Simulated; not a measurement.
# CaFe2As2 (Fmmm): further runs

The runs below take CaFe2As2 through single point, with PBEsol.

Program: an electronic-structure code. These are calculated values, not measurements. Logs are shortened: lines on timing, memory, paths and dates and some standing lists are left out, and cuts for length are marked.

**1. The crystal as given**

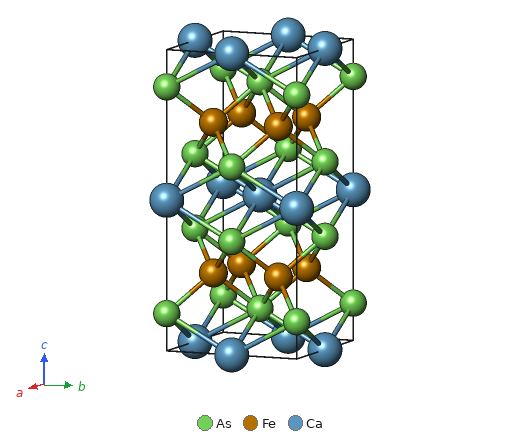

The structure, seen slightly off an axis (arsenic green, iron orange, calcium blue).

The cell is a database's computed one.

**2. Single point, PBEsol, collinear spin, ferromagnetic start**

Input file input.yaml:

```yaml
crystal:
  lattice:
    - [0.0, 2.7476037344, 5.9011939204]
    - [2.7440008356, 0.0, 5.9011939204]
    - [2.7440008356, 2.7476037344, 0.0]
  atoms:
    - { symbol: As, position: [0.1237645, 0.1237645, 0.8762355] }
    - { symbol: As, position: [0.8762355, 0.8762355, 0.1237645] }
    - { symbol: Fe, position: [0.75, 0.75, 0.75], spin: 3.0 }
    - { symbol: Fe, position: [0.25, 0.25, 0.25], spin: 3.0 }
    - { symbol: Ca, position: [0.5, 0.5, 0.5] }
hamiltonian:
  xc: pbesol
  pseudopotentials: { kind: paw }
magnetization:
  spin_polarized: true
  initial_magnetization: 6.0
  spin_locking: { lock_magnetization: hard }
kpoints:
  mp_grid: { grid: [6, 6, 6] }
scf:
  occupations: { method: fermi_dirac, width: 0.05 }
  lower_state_search: "off"
output:
  forces: true
  stress: true
  eigenvalues: true
```

Potentials or basis: built-in PAW.

Started as:

```bash
$ dft run input.yaml --threads 2 --pin off --max-ram 5632MiB --backend cpu --events-out ev --progress --plain --runs-dir out
```

Standard output:

```text
Warning: output.stress: scf.convergence.dr2_threshold = 1e-7 eV (the SCF's general default) is looser than the 5e-10 eV advised for a printed stress (1e-10 eV for each atom of the cell: 5). What an SCF threshold leaves in a stress goes as its square root, and in the free energy as the threshold itself, and one threshold admits the most on a small cell: of the crystals measured, under no hybrid functional and no lock of the moments, on runs that ended without the residual-converged pass, on stresses that held no estimate of that error, the worst erred by over 100 MPa in a component at 1e-7 eV an atom and by under 5 at 1e-10. Set scf.convergence.dr2_threshold to 5e-10 eV or tighter. The threshold is an SCF's pass mark: one that does not reach it within its budget of iterations ends unconverged, or closes short of it on a stop that the run arms, and scf.convergence.dr2_threshold's page says what that costs each kind of run
Warning: RAYON_NUM_THREADS=2 ignored (pool sized by the plan → 2); use --threads N
Engine: dft, x86_64-unknown-linux-gnu
Pseudopotentials: kind: paw
Pseudopotential: As, paw, valence charge 15, recommended cutoff 420 eV (normal), As.paw
Pseudopotential: Fe, paw, valence charge 16, recommended cutoff 420 eV (normal), Fe.paw
Pseudopotential: Ca, paw, valence charge 10, recommended cutoff 420 eV (normal), Ca.paw
Functional definition: PBEsol
  exchange = pbesol_x
  correlation = pbesol_c
Crystal: 5 atoms, lattice volume = 88.983 Å³
Basis set: ecut = 420 eV, 1759 PW (Γ), exchange–correlation on 90×90×54 points (8 copies of the dense FFT grid, shifted against one another)
Bands: 47, of which v1, the nominal top of the filled ones, is band 36 counted from 1 (35 counted from 0)
Symmetry: 8 space group operations
Space group: Fmmm (ITA 69), of the structure as read, at distance tolerance 4.5e-5 Å
Magnetic group: BNS 69.521 (UNI 619), of the structure as read, at distance tolerance 4.5e-5 Å
k-points: 46 of 216
Non-local potential: As, projectors of the file, l = 0: 2, l = 1: 2, l = 2: 3, l = 3: 1
Non-local potential: Fe, projectors of the file, l = 0: 3, l = 1: 2, l = 2: 3, l = 3: 1
Non-local potential: Ca, projectors of the file, l = 0: 3, l = 1: 2, l = 2: 2
PAW form: soft (Blöchl's): semilocal exchange-correlation on the pseudo side does not see the compensation charge
PAW frozen core: As, regenerated for the run's functional, and the local potential with it (the file was generated under x = pbe(κ = 0.804, μ = 0.2195149727645171), c = pbe(β = 0.06672455060314922))
PAW frozen core: Fe, regenerated for the run's functional, and the local potential with it (the file was generated under x = pbe(κ = 0.804, μ = 0.2195149727645171), c = pbe(β = 0.06672455060314922))
PAW frozen core: Ca, regenerated for the run's functional, and the local potential with it (the file was generated under x = pbe(κ = 0.804, μ = 0.2195149727645171), c = pbe(β = 0.06672455060314922))
PAW one-centre angular grid: As, 590 points (default); XC on 64 Gauss nodes
PAW one-centre angular grid: Fe, 590 points (default); XC on 64 Gauss nodes
PAW one-centre angular grid: Ca, 110 points (default); XC on 64 Gauss nodes
Initial density: superposition of atomic densities (chi_scale 0.1, normalization cell, long waves kept (reshape's long-wave potential 0.02 eV rms))
Starting moments: Σ|m| = 6 μB on 2 of 5 sites
Initial wavefunctions: pseudopotential atomic-orbital guess
Functional: x = pbesol(κ = 0.804, μ = 0.12345679012345678), c = pbesol(β = 0.046)
SCF iter   1: F=—  HF=-20320.900033 eV  |F-HF|=—  |Δ(HF+E_count)|=         —  Δρ=4.57e-2 (↑2.92e-2 ↓4.57e-2)  dr2=6.87e0  dr2_m=1.63e-1  M=6.000 μB ∫|m|=6.013 μB  β_m=0.30  ethr=3.10e-3  ⟨swp⟩=7.7  Hψ=18011  notcnv=0  defer=8
preconditioner: auto → Kerker (q_TF=auto, 2.634 Å⁻¹)  [metal: Δε(μ)=0.024 eV  Ē_g=6.238 eV  σ=0.050 eV  W_gap=0.12  n_scr=32 (ndim 8)  ℏωp=20.8 eV  f_vac=0.000  D(μ)=3.68/eV (n_scr^D=32)]
spin=Collinear: Kerker preconditioning applied to the charge; magnetization (m = ρ↑ − ρ↓) channel mixes plain (no charge-response kernel on spin).
SCF iter   2: F=—  HF=-20320.076330 eV  |F-HF|=—  |Δ(HF+E_count)|=   8.24e-1  Δρ=2.30e-2 (↑2.30e-2 ↓2.23e-2)  dr2=1.89e0  dr2_m=4.86e-2  M=6.000 μB ∫|m|=6.075 μB  β_m=0.34  ethr=3.10e-3  ⟨swp⟩=2.7  Hψ=7051  notcnv=0  defer=141
SCF iter   3: F=—  HF=-20319.843225 eV  |F-HF|=—  |Δ(HF+E_count)|=   2.33e-1  Δρ=1.43e-2 (↑1.23e-2 ↓1.43e-2)  dr2=8.60e-1  dr2_m=2.14e-2  M=6.000 μB ∫|m|=6.073 μB  β_m=0.53  ethr=2.63e-3  ⟨swp⟩=2.3  Hψ=5132  notcnv=0  defer=140
SCF iter   4: F=—  HF=-20319.645002 eV  |F-HF|=—  |Δ(HF+E_count)|=   1.98e-1  Δρ=5.72e-3 (↑3.19e-3 ↓5.72e-3)  dr2=4.94e-2  dr2_m=3.98e-3  M=6.000 μB ∫|m|=6.144 μB  β_m=0.65  ethr=1.19e-3  ⟨swp⟩=3.1  Hψ=8172  notcnv=0  defer=142
SCF iter   5: F=—  HF=-20319.635021 eV  |F-HF|=—  |Δ(HF+E_count)|=   9.98e-3  Δρ=1.91e-3 (↑1.25e-3 ↓1.91e-3)  dr2=5.04e-3  dr2_m=8.73e-4  M=6.000 μB ∫|m|=6.158 μB  β_m=0.72  ethr=6.87e-5  ⟨swp⟩=2.9  Hψ=7896  notcnv=0  defer=192
SCF iter   6: F=—  HF=-20319.634654 eV  |F-HF|=—  |Δ(HF+E_count)|=   3.67e-4  Δρ=7.05e-4 (↑7.05e-4 ↓4.55e-4)  dr2=1.17e-3  dr2_m=3.06e-5  M=6.000 μB ∫|m|=6.160 μB  β_m=0.86  ethr=6.99e-6  ⟨swp⟩=2.0  Hψ=6324  notcnv=0  defer=192
SCF iter   7: F=—  HF=-20319.634721 eV  |F-HF|=—  |Δ(HF+E_count)|=   6.66e-5  Δρ=4.57e-4 (↑3.65e-4 ↓4.57e-4)  dr2=6.33e-4  dr2_m=3.31e-6  M=6.000 μB ∫|m|=6.161 μB  β_m=0.79  ethr=1.62e-6  ⟨swp⟩=2.0  Hψ=6360  notcnv=0  defer=192
SCF iter   8: F=—  HF=-20319.634636 eV  |F-HF|=—  |Δ(HF+E_count)|=   8.52e-5  Δρ=8.40e-5 (↑8.40e-5 ↓5.29e-5)  dr2=1.70e-5  dr2_m=1.12e-6  M=6.000 μB ∫|m|=6.162 μB  β_m=0.89  ethr=8.79e-7  ⟨swp⟩=2.0  Hψ=4820  notcnv=0  defer=192
SCF iter   9: F=—  HF=-20319.634644 eV  |F-HF|=—  |Δ(HF+E_count)|=   8.33e-6  Δρ=3.90e-5 (↑3.90e-5 ↓2.37e-5)  dr2=4.41e-6  dr2_m=1.17e-7  M=6.000 μB ∫|m|=6.161 μB  β_m=0.87  ethr=2.37e-8  ⟨swp⟩=2.0  Hψ=5445  notcnv=0  defer=192
SCF iter  10: F=—  HF=-20319.634644 eV  |F-HF|=—  |Δ(HF+E_count)|=   1.19e-8  Δρ=1.48e-5 (↑1.48e-5 ↓1.27e-5)  dr2=1.08e-6  dr2_m=2.90e-9  M=6.000 μB ∫|m|=6.161 μB  β_m=0.94  ethr=6.12e-9  ⟨swp⟩=1.6  Hψ=4282  notcnv=0  defer=192
SCF iter  11: F=—  HF=-20319.634644 eV  |F-HF|=—  |Δ(HF+E_count)|=   7.01e-8  Δρ=5.17e-6 (↑5.17e-6 ↓4.00e-6)  dr2=1.00e-7  dr2_m=4.32e-10  M=6.000 μB ∫|m|=6.161 μB  β_m=0.88  ethr=1.50e-9  ⟨swp⟩=1.5  Hψ=4261  notcnv=0  defer=192
SCF iter  12: F=-20319.634644 eV  HF=-20319.634644 eV  |F-HF|=1.99e-8  |Δ(HF+E_count)|=   1.05e-8  Δρ=2.75e-6 (↑1.87e-6 ↓2.75e-6)  dr2=1.87e-8  dr2_m=1.84e-10  M=6.000 μB ∫|m|=6.161 μB  ethr=1.39e-10  ⟨swp⟩=9.8  Hψ=15108  notcnv=0
SCF 1 converged in 12 iterations: F = -20319.634644 eV  dr2 = 1.87e-8
SCF converged after 12 iterations
Stability checked in part: among states of this total moment the steps that led to this state did not find it unstable. No probe was made; neither looks for a lower state of another moment (fixed_total_moment; see scf.lower_state_search)
Magnetization: 6.0000 μB (39.0000 up, 33.0000 down)
Absolute magnetization: 6.1636 μB (∫|ρ↑−ρ↓|, with the PAW one-centre terms)
Spin contamination: 0.1393 ħ² per cell (⟨S²⟩ above its minimum at these occupations)
Per-site moments (μB) at R_I (Å): [(0.04970217437985268, 1.0095266577689732), (0.04970217437985256, 1.0095266577689732), (2.7061989325301687, 1.0095266577689732), (2.706198932530169, 1.0095266577689732), (0.08093476254286909, 1.2822868642543395)]
Free energy (F): -20319.634644 eV
Harris-Foulkes:  -20319.634644 eV  (|F-HF|=1.99e-8)
Internal energy: -20319.610373 eV  (E = F + TS)
E sigma→0 (E₀):  -20319.622509 eV
Entropy (-TS):   -0.024270 eV (-4.854 meV/atom)
Fermi energy:    12.533611 (↑ 12.787019, ↓ 12.280203) eV
--- Per-component energies (eV) ---
  E_band       = -1119.997042
  E_kinetic    = 1183.122242
  E_local      = -10047.730491  (includes V_loc(G=0)·N_el)
  E_nonlocal   = -822.344666
  E_hartree    = 4701.852265
  E_xc         = -526.630137
  E_vxc        = -630.674320  (∫ρ·V_xc dr)
  E_paw        = -7098.302089  (= ΣΔE_a)
  E_vpaw       = -206.087179  (= ΣTr[D̂ρ^β])
  E_aug_tail   = 0.001727  (compensation charges beyond the density's cutoff)
  E_ewald      = -7711.989280
  E_core_change = 2.410055  (= ΣΔE_core)
  E_smearing   = -0.024270  (= −TS)
  E_closure    = 0.000000  (closes the sum)
  Σ components = -20319.634644   (vs F -20319.634644, Δ=0.00e0)
--- Forces (eV/Å), atoms counted from 1 ---
  atom   1  As    -0.00000000    -0.00000000     0.14382520
  atom   2  As     0.00000000     0.00000000    -0.14382520
  atom   3  Fe    -0.00000000    -0.00000000     0.00000000
  atom   4  Fe     0.00000000     0.00000000     0.00000000
  atom   5  Ca     0.00000000    -0.00000000    -0.00000000
  max |Σ_I F_I| component: 3.79e-29 eV/Å
--- Stress (GPa, compression-positive) ---
       -3.221613       0.000000       0.000000
        0.000000      -3.333988       0.000000
        0.000000       0.000000      -2.124079
  P = ⅓ Tr σ = -2.8932 GPa (-28.932 kbar)
--- Band table (eV; the first three rows and the last of 92) ---
  k-point 0 ↑: bands = ["-75.9799", "-75.9635", "-42.2015", "-42.2012", "-42.1768", "-42.1589", "-42.1207", "-42.1190", "-28.2734", "-22.9753", "-22.9682", "-22.9681", "-22.9613", "-22.9611", "-22.9527", "-22.9227", "-22.9221", "-22.9126", "-22.9115", "-9.3849", "-9.3849", "-9.3729", "-0.2842", "1.7229", "6.0762", "8.0424", "8.1531", "8.1560", "8.7792", "9.5475", "9.5532", "9.8472", "10.0809", "10.5101", "11.2124", "11.2184", "11.3809", "13.2326", "13.2685", "13.2691", "14.5786", "15.1514", "16.4066", "16.4133", "16.7804", "17.1436", "17.2448"]
  k-point 1 ↑: bands = ["-75.9788", "-75.9645", "-42.1963", "-42.1958", "-42.1756", "-42.1601", "-42.1263", "-42.1247", "-28.2719", "-22.9751", "-22.9683", "-22.9681", "-22.9614", "-22.9612", "-22.9525", "-22.9223", "-22.9217", "-22.9127", "-22.9116", "-9.4152", "-9.3818", "-9.3687", "-0.0760", "1.6970", "6.3591", "7.8684", "8.1838", "8.2014", "8.9021", "9.1981", "9.4251", "9.8478", "10.0475", "10.3899", "10.6850", "10.7320", "11.8781", "11.9339", "13.0567", "14.0799", "14.6980", "15.7843", "16.1372", "16.7438", "16.9281", "17.1971", "17.7028"]
  k-point 2 ↑: bands = ["-75.9758", "-75.9675", "-42.1821", "-42.1809", "-42.1722", "-42.1633", "-42.1416", "-42.1399", "-28.2687", "-22.9748", "-22.9686", "-22.9681", "-22.9618", "-22.9612", "-22.9522", "-22.9216", "-22.9209", "-22.9129", "-22.9120", "-9.4748", "-9.3755", "-9.3601", "0.4298", "1.6135", "6.9010", "7.2562", "8.2241", "8.3666", "8.6510", "9.0970", "9.2346", "9.7134", "10.0614", "10.0831", "10.2109", "10.2420", "11.4207", "12.2575", "13.1883", "13.5252", "15.0665", "15.8412", "15.9921", "16.5582", "17.0933", "17.1837", "18.7834"]
  k-point 45 ↓: bands = ["-72.9084", "-72.8900", "-39.1937", "-39.1932", "-39.1923", "-39.1713", "-39.1000", "-39.0989", "-28.2229", "-22.9642", "-22.9528", "-22.9526", "-22.9460", "-22.9459", "-22.9418", "-22.9060", "-22.9037", "-22.8985", "-22.8983", "-9.3420", "-9.3166", "-9.3166", "0.6885", "0.6911", "7.8999", "9.1330", "9.6796", "9.6805", "10.2604", "10.2622", "10.7649", "11.6084", "11.8608", "13.2059", "13.2422", "13.2451", "13.5377", "13.9471", "14.4528", "15.1125", "15.1196", "15.9397", "16.5483", "17.0660", "17.4771", "17.8153", "17.8351"]
```

It took 12 s on 2 threads of Intel Xeon Platinum 8375C at 2.90GHz (Ice Lake), shared host; peak memory 0.63 GiB.

What came out:

```yaml
Free_energy: -20319.6346 eV
Pressure: -2.9 GPa
Largest_force: 0.144 eV/Å
Net_moment: 6.00 μB per cell
Absolute_moment: 6.16 μB per cell
Site_moments: As +0.05; Fe +2.71; Ca +0.08 μB
```

Forces on the atoms (eV/Å):
```
As   0.000  0.000  0.144
As   0.000  0.000 -0.144
Fe   0.000  0.000  0.000
Fe   0.000  0.000  0.000
Ca   0.000  0.000  0.000
```

Caveat: the total moment is fixed, so each spin has its own Fermi level; only a ferromagnetic start was run, and an antiferromagnetic order may lie lower in energy; the PAW data sets come from PBE, with cores solved anew for the run's functional, which leaves a small shift of forces and pressure; the thresholds are loose for stress.

**3. Single point, PBEsol, collinear spin, ferromagnetic start**

input.yaml: that of step 2 with these lines changed.

```diff
@@ -8,4 +8,4 @@
     - { symbol: As, position: [0.8762355, 0.8762355, 0.1237645] }
-    - { symbol: Fe, position: [0.75, 0.75, 0.75], spin: 3.0 }
-    - { symbol: Fe, position: [0.25, 0.25, 0.25], spin: 3.0 }
+    - { symbol: Fe, position: [0.75, 0.75, 0.75], spin: 3.75 }
+    - { symbol: Fe, position: [0.25, 0.25, 0.25], spin: 3.75 }
     - { symbol: Ca, position: [0.5, 0.5, 0.5] }
@@ -16,3 +16,3 @@
   spin_polarized: true
-  initial_magnetization: 6.0
+  initial_magnetization: 7.5
   spin_locking: { lock_magnetization: hard }
```

Potentials or basis: built-in PAW.

Started as:

```bash
$ dft run input.yaml --threads 2 --pin off --max-ram 5632MiB --backend cpu --events-out ev --progress --plain --runs-dir out
```

Standard output:

```text
Warning: output.stress: scf.convergence.dr2_threshold = 1e-7 eV (the SCF's general default) is looser than the 5e-10 eV advised for a printed stress (1e-10 eV for each atom of the cell: 5). What an SCF threshold leaves in a stress goes as its square root, and in the free energy as the threshold itself, and one threshold admits the most on a small cell: of the crystals measured, under no hybrid functional and no lock of the moments, on runs that ended without the residual-converged pass, on stresses that held no estimate of that error, the worst erred by over 100 MPa in a component at 1e-7 eV an atom and by under 5 at 1e-10. Set scf.convergence.dr2_threshold to 5e-10 eV or tighter. The threshold is an SCF's pass mark: one that does not reach it within its budget of iterations ends unconverged, or closes short of it on a stop that the run arms, and scf.convergence.dr2_threshold's page says what that costs each kind of run
Warning: RAYON_NUM_THREADS=2 ignored (pool sized by the plan → 2); use --threads N
[... 8 set-up lines as earlier in the session ...]
Crystal: 5 atoms, lattice volume = 88.983 Å³
Basis set: ecut = 420 eV, 1759 PW (Γ), exchange–correlation on 90×90×54 points (8 copies of the dense FFT grid, shifted against one another)
Bands: 48, of which v1, the nominal top of the filled ones, is band 36 counted from 1 (35 counted from 0)
[... 2 set-up lines as earlier in the session ...]
Magnetic group: BNS 69.521 (UNI 619), of the structure as read, at distance tolerance 4.5e-5 Å
k-points: 46 of 216
[... 4 set-up lines as earlier in the session ...]
[... 41 lines left out ...]
  E_band       = -1124.246796
  E_kinetic    = 1181.541103
  E_local      = -10041.608491  (includes V_loc(G=0)·N_el)
  E_nonlocal   = -820.085569
  E_hartree    = 4696.539236
  E_xc         = -526.683866
  E_vxc        = -630.747090  (∫ρ·V_xc dr)
  E_paw        = -7098.856321  (= ΣΔE_a)
  E_vpaw       = -206.430157  (= ΣTr[D̂ρ^β])
  E_aug_tail   = 0.001726  (compensation charges beyond the density's cutoff)
  E_ewald      = -7711.989280
  E_core_change = 2.410055  (= ΣΔE_core)
  E_smearing   = -0.025100  (= −TS)
  E_closure    = -0.000000  (closes the sum)
  Σ components = -20318.756507   (vs F -20318.756507, Δ=0.00e0)
--- Forces (eV/Å), atoms counted from 1 ---
  atom   1  As    -0.00000000    -0.00000000    -0.32652948
  atom   2  As     0.00000000     0.00000000     0.32652948
  atom   3  Fe    -0.00000000    -0.00000000     0.00000000
  atom   4  Fe     0.00000000     0.00000000     0.00000000
  atom   5  Ca     0.00000000    -0.00000000     0.00000000
  max |Σ_I F_I| component: 3.79e-29 eV/Å
--- Stress (GPa, compression-positive) ---
        0.844978       0.000000       0.000000
        0.000000       0.747037       0.000000
        0.000000       0.000000       3.218904
  P = ⅓ Tr σ = 1.6036 GPa (16.036 kbar)
--- Band table (eV; the first three rows and the last of 92) ---
  k-point 0 ↑: bands = ["-76.5389", "-76.5227", "-42.8208", "-42.8034", "-42.7037", "-42.7030", "-42.6239", "-42.6219", "-28.1386", "-22.8021", "-22.7927", "-22.7924", "-22.7856", "-22.7854", "-22.7793", "-22.7407", "-22.7401", "-22.7294", "-22.7282", "-9.2566", "-9.2508", "-9.2507", "-0.3389", "1.6742", "5.9245", "7.7238", "7.8197", "7.8226", "8.3450", "9.1922", "9.1986", "9.3505", "9.4959", "10.0562", "10.8945", "10.9993", "11.0056", "13.1167", "13.1171", "13.2530", "14.5445", "15.0350", "16.2397", "16.5109", "16.8348", "16.8910", "17.2774", "17.2778"]
  k-point 1 ↑: bands = ["-76.5378", "-76.5238", "-42.8196", "-42.8045", "-42.6986", "-42.6977", "-42.6295", "-42.6274", "-28.1370", "-22.8020", "-22.7928", "-22.7925", "-22.7858", "-22.7855", "-22.7791", "-22.7403", "-22.7397", "-22.7295", "-22.7284", "-9.2816", "-9.2522", "-9.2476", "-0.1283", "1.6472", "6.2028", "7.5868", "7.8633", "7.8672", "8.4679", "8.9222", "9.0731", "9.3588", "9.5215", "9.9396", "10.3021", "10.3192", "11.6604", "11.7054", "12.9208", "14.0490", "14.5779", "15.7805", "16.0593", "16.8165", "16.9268", "17.2436", "17.6109", "18.4941"]
  k-point 2 ↑: bands = ["-76.5348", "-76.5267", "-42.8164", "-42.8077", "-42.6845", "-42.6830", "-42.6445", "-42.6425", "-28.1339", "-22.8017", "-22.7930", "-22.7925", "-22.7861", "-22.7855", "-22.7788", "-22.7396", "-22.7389", "-22.7296", "-22.7287", "-9.3422", "-9.2434", "-9.2412", "0.3851", "1.5596", "6.7502", "7.0852", "8.0180", "8.0333", "8.2931", "8.7494", "8.7964", "9.2416", "9.5466", "9.6243", "9.7647", "9.7668", "11.1593", "12.0838", "13.0247", "13.3601", "15.0304", "15.7855", "15.9931", "16.5907", "17.0846", "17.2048", "18.6914", "18.8088"]
  k-point 45 ↓: bands = ["-73.0639", "-73.0456", "-39.3659", "-39.3450", "-39.3378", "-39.3374", "-39.2444", "-39.2432", "-28.0494", "-22.7532", "-22.7407", "-22.7405", "-22.7341", "-22.7338", "-22.7310", "-22.6919", "-22.6897", "-22.6837", "-22.6835", "-9.1886", "-9.1350", "-9.1347", "0.8104", "0.9051", "7.9923", "9.1986", "9.6687", "9.6703", "10.3575", "10.3601", "10.6468", "11.6524", "11.8836", "13.0995", "13.1019", "13.2402", "13.4153", "13.8211", "14.5772", "15.1501", "15.1570", "15.9982", "16.7461", "17.1513", "17.6724", "17.9528", "17.9729", "18.2131"]
```

It took 14 s on 2 threads of Intel Xeon Platinum 8375C at 2.90GHz (Ice Lake), shared host; peak memory 0.65 GiB.

Results:

```yaml
Free_energy: -20318.7565 eV
Pressure: 1.6 GPa
Largest_force: 0.327 eV/Å
Net_moment: 7.50 μB per cell
Absolute_moment: 7.53 μB per cell
Site_moments: As +0.19; Fe +3.07; Ca +0.14 μB
```

Forces in eV/Å, atoms in the order of the input:
```
As   0.000  0.000 -0.327
As   0.000  0.000  0.327
Fe   0.000  0.000  0.000
Fe   0.000  0.000  0.000
Ca   0.000  0.000  0.000
```

Stress tensor (GPa, compression positive):
```
0.84 0.00 0.00
0.00 0.75 0.00
0.00 0.00 3.22
```

Caveat: the total moment is fixed, so each spin has its own Fermi level; only a ferromagnetic start was run, and an antiferromagnetic order may lie lower in energy; the PAW data sets come from PBE, with cores solved anew for the run's functional, which leaves a small shift of forces and pressure; the thresholds are loose for stress.

(Part 1 of 2 ends here.)
